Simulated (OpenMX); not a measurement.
## BN: 7 runs along one coordinate

System: BN (P6₃/mmc, 4 atoms in the cell).
Method: Kohn-Sham DFT of a periodic cell, PBE, OpenMX 2013 PBE set, no spin polarisation (OpenMX 3.8.5).

The 7 runs differ only in the geometry, by an even scaling of the cell at fixed fractional positions. The structure derives from an entry of the Crystallography Open Database.

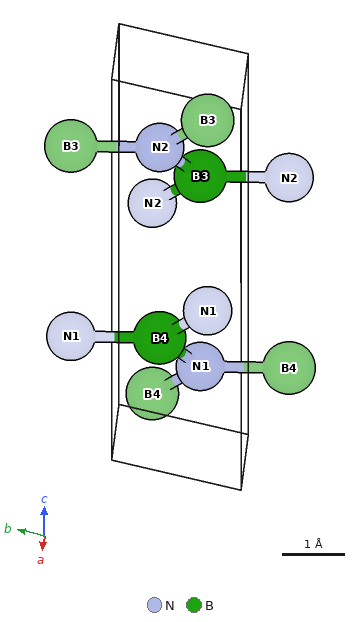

Figure 1. The structure of run 4 (ball-and-stick view of the cell of the calculation, seen at an oblique angle; neighbours outside the cell are drawn fainter; atoms are numbered from 1 in the order of the input). An atom can appear more than once, as a periodic image.

## Input of run 4
```
System.CurrrentDirectory             ./
System.Name                          BN
DATA.PATH                            ./DFT_DATA13
level.of.stdout                      1
level.of.fileout                     0
Species.Number                       2
<Definition.of.Atomic.Species
  N   N6.0-s2p2              N_PBE13
  B   B7.0-s2p2              B_PBE13
Definition.of.Atomic.Species>

Atoms.Number                         4
Atoms.SpeciesAndCoordinates.Unit     FRAC
<Atoms.SpeciesAndCoordinates
    1  N     0.6666666667    0.3333333333    0.2500000000   2.500  2.500
    2  N     0.3333333333    0.6666666667    0.7500000000   2.500  2.500
    3  B     0.6666666667    0.3333333333    0.7500000000   1.500  1.500
    4  B     0.3333333333    0.6666666667    0.2500000000   1.500  1.500
Atoms.SpeciesAndCoordinates>

Atoms.UnitVectors.Unit               Ang
<Atoms.UnitVectors
     2.4982400000    0.0000000000    0.0000000000
    -1.2491200000    2.1635393048    0.0000000000
     0.0000000000    0.0000000000    6.6357000000
Atoms.UnitVectors>

scf.XcType                           GGA-PBE
scf.SpinPolarization                 off
scf.ElectronicTemperature            580.226
scf.energycutoff                     400.0
scf.maxIter                          100
scf.EigenvalueSolver                 band
scf.Kgrid                            13 13 5
scf.Mixing.Type                      rmm-diisk
scf.Init.Mixing.Weight               0.05
scf.Min.Mixing.Weight                0.001
scf.Max.Mixing.Weight                0.3
scf.Mixing.History                   25
scf.Mixing.StartPulay                8
scf.criterion                        1.0e-8
scf.stress.tensor                    on
MD.Type                              nomd
Band.dispersion                      on
Band.Nkpath                          9
<Band.kpath
   19   0.000000  0.000000  0.000000    0.500000  0.000000  0.000000  G M
   11   0.500000  0.000000  0.000000    0.333333  0.333333  0.000000  M K
   22   0.333333  0.333333  0.000000    0.000000  0.000000  0.000000  K G
    6   0.000000  0.000000  0.000000    0.000000  0.000000  0.500000  G A
   19   0.000000  0.000000  0.500000    0.500000  0.000000  0.500000  A L
   11   0.500000  0.000000  0.500000    0.333333  0.333333  0.500000  L H
   22   0.333333  0.333333  0.500000    0.000000  0.000000  0.500000  H A
    6   0.500000  0.000000  0.500000    0.500000  0.000000  0.000000  L M
    6   0.333333  0.333333  0.000000    0.333333  0.333333  0.500000  K H
Band.kpath>
```

Command:
```bash
openmx BN.dat -nt 1 > BN.std
```

Lattice vectors (Å) and fractional positions of run 4:
```
   2.498240    0.000000    0.000000
  -1.249120    2.163539    0.000000
   0.000000    0.000000    6.635700
N   0.666667  0.333333  0.250000
N   0.333333  0.666667  0.750000
B   0.666667  0.333333  0.750000
B   0.333333  0.666667  0.250000
```

Run 5 has the same physical settings and fractional positions; its lattice vectors (Å) are:
```
   2.514785    0.000000    0.000000
  -1.257393    2.177868    0.000000
   0.000000    0.000000    6.679646
```

## Results, with one run withheld

| run | volume per atom (Å³) | free energy per atom, from the lowest run given (meV) | gap on the mesh (eV) |
| --- | --- | --- | --- |
| 1 | 8.429 | 67.77 | 4.50 |
| 2 | 8.608 | 41.42 | 4.47 |
| 3 | 8.787 | 22.02 | 4.44 |
| 4 | 8.967 | 9.02 | 4.41 |
| 5 | 9.146 | ? | ? |
| 6 | 9.325 | 0.00 | 4.35 |
| 7 | 9.505 | 3.08 | 4.32 |

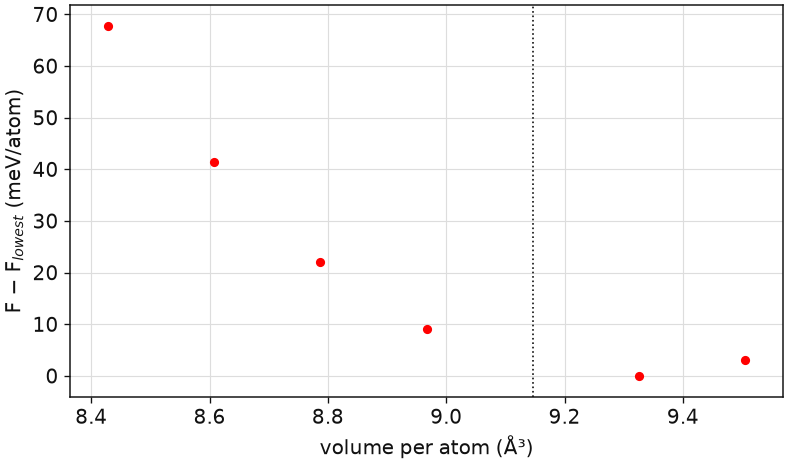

Figure 2. Free energy per atom of the runs given; the dotted line marks run 5.

Estimate the energy of run 5 from the others.

A cubic polynomial in V^(−2/3) (the Birch–Murnaghan form), fitted to the 6 runs given, misses them by at most 0.03 meV per atom. With x = V^(−2/3) − 0.23244 Å⁻², it reads F = 11.589 + 3666 x + 2.878e+05 x² − 2.1725e+05 x³ (meV per atom). At run 5 it gives 1.85 meV per atom, and the run itself gives 1.84. The fit has its minimum at 9.300 Å³ per atom, where V d²F/dV² gives 229 GPa. Cell shape and fractional positions are held, so this is the stiffness under even scaling; the relaxed bulk modulus wasn't computed and can be far lower in a crystal of layers, chains or molecules like this one. The gap on the mesh goes, without turning, from 4.50 eV in run 1 to 4.32 eV in run 7; run 5 has 4.38 eV. These are gaps of this functional on this mesh, which can miss the band edges; they aren't the measured gap.

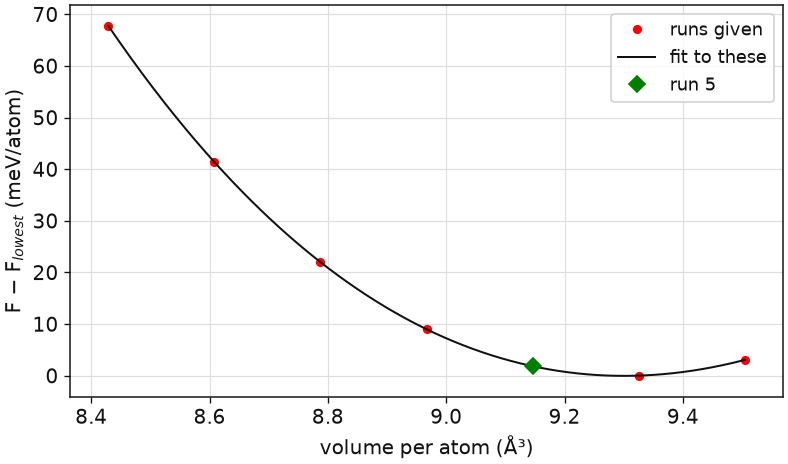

Figure 3. The fit and the withheld run.

## Some lines of the output (run 5)
```
[...]
  Cell_Volume =    246.877988087541 (Bohr^3)
        Total energy (Hartree) at MD = 1
   kloop=0
   kloop=1
   kloop=422
```

Notes: With a small basis of atomic orbitals these values can differ much from converged plane-wave results.

Wall time of the runs with 4 atoms in the input: PBE single point (6 runs), 3 to 3.8 min each; PBE band structure, 4 min. They ran on one thread of Intel Xeon Platinum 8259CL (Skylake/Cascade Lake). The times give a sense of scale, and aren't a controlled comparison. The hosts were shared with other jobs.
